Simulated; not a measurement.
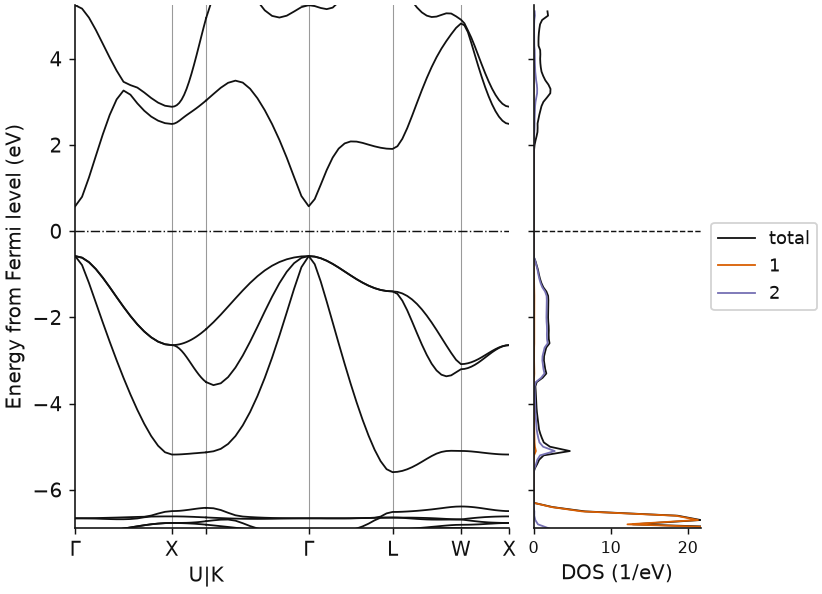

Band structure and density of states. Energies are counted from the Fermi level. The partial curves are projected on Löwdin-orthogonalised atomic shells; they sum to less than the total at higher energies, where shells without a projector contribute.

Calculation on ZnSe, space group F-43m (No. 216), 2 atoms in the cell.

Computed with an electronic-structure code: DFT PBE, scalar-relativistic, plane waves, PAW, no spin polarisation, 8×8×8 k mesh, 420 eV cutoff.

> The numbered curves are projections. Which is which? The candidates: Se 4p, Zn 3d.

1 is Zn 3d; 2 is Se 4p.

> Read off the fundamental gap and say whether it is direct.

A semiconductor. The gap along this path is 1.15 eV and direct: both edges lie at Γ.

Time and hardware: a run of the PBE single point behind this (2 atoms in its input) took 27 s on one thread of Arm Neoverse V1, with a peak memory of 0.32 GiB. The host was shared, so the time is rough. The program was a development build.
